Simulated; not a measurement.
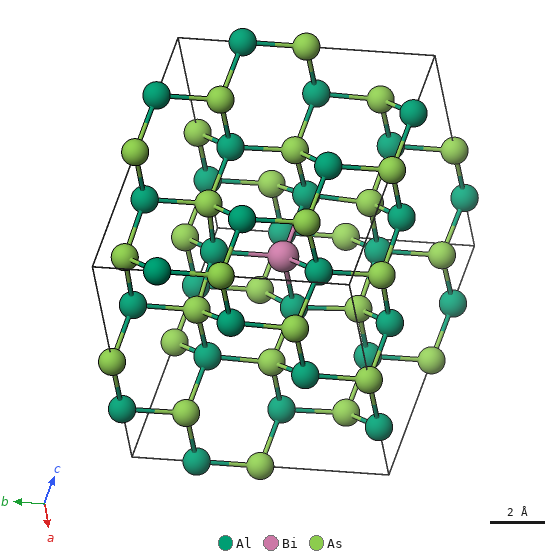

Structure drawing (ball-and-stick), viewed from a general direction. The box is the supercell; atoms on or close to its faces, edges and corners are drawn wherever they repeat. The host is AlAs, in a cell of 32 sites, and the cell is neutral.

### Where does the cell differ from the host, and how?

Bismuth on an arsenic site (a substitutional impurity). It is bonded to four Al in a tetrahedral arrangement at about 2.7 Å.

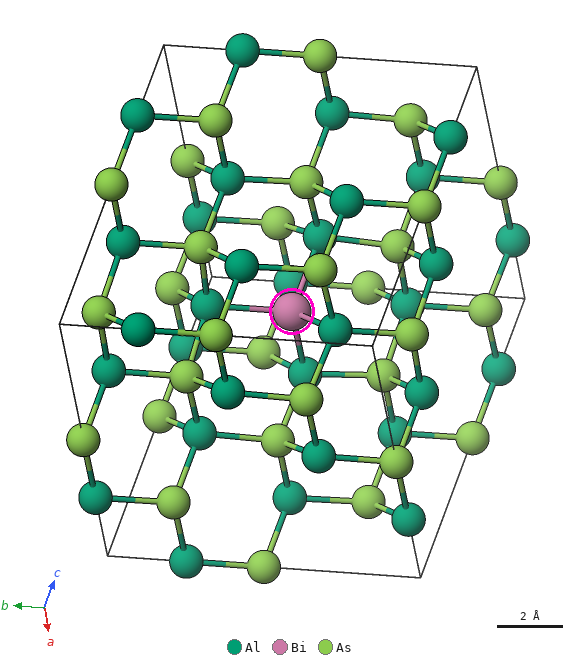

The same cell with a ring at the defect's site.

The atoms were relaxed in the host's cell with the program, DFT PBE, scalar-relativistic, plane waves, PAW.

Run time: the PBE relaxation behind this (32 atoms in its input) took 2 min on 4 threads of Arm Neoverse V1, with a peak memory of 2.6 GiB. The machine was shared, so the time is rough. The program was a development build.
